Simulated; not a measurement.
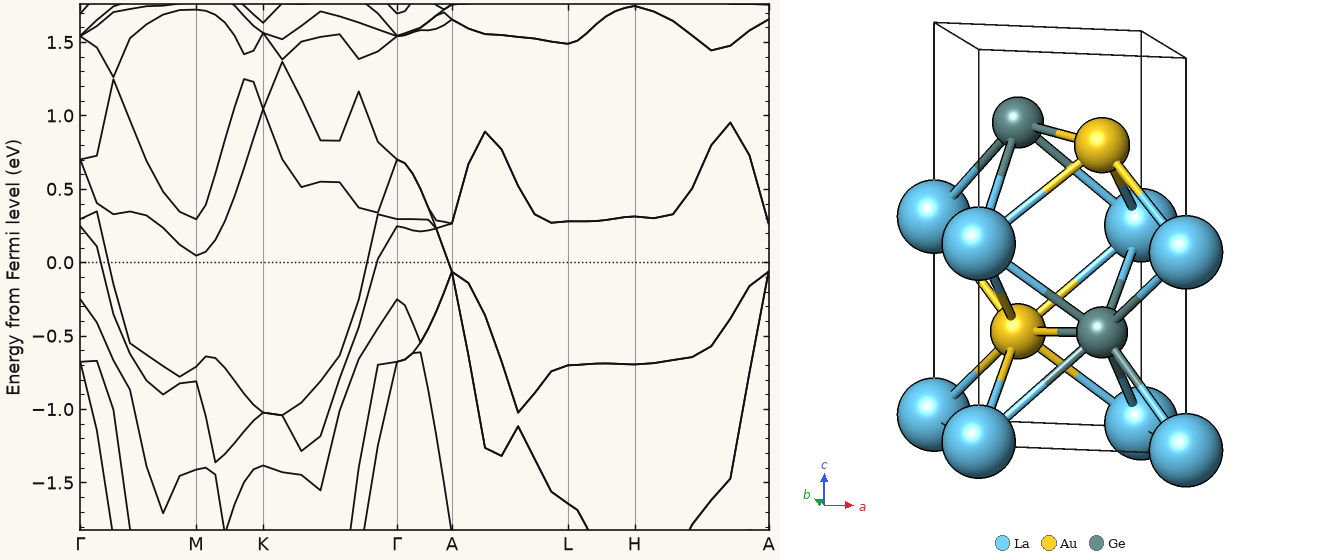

Band structure, beside the structure. Energies are counted from the Fermi level. The path runs straight from each named point to the next.

The material is LaGeAu, space group P6_3mc (No. 186), 6 atoms in the cell, a database entry, rescaled.

DFT with PBE, PAW plane waves, no spin polarisation, 9×9×4 k mesh, 420 eV cutoff, Fermi-Dirac smearing of 0.1 eV.

Is there a gap at the Fermi level?

A metal: 2 bands cross the Fermi level along this path.

Which levels at L lie nearest to the Fermi level?

At L the nearest levels lie 0.70 eV below and 0.28 eV above the Fermi level.

Spin-orbit coupling is left out, which matters for Au.

Timing: the run behind this (6 atoms in its input) took 1.9 min (wall time) on one thread (processor not recorded). The program was a development build.
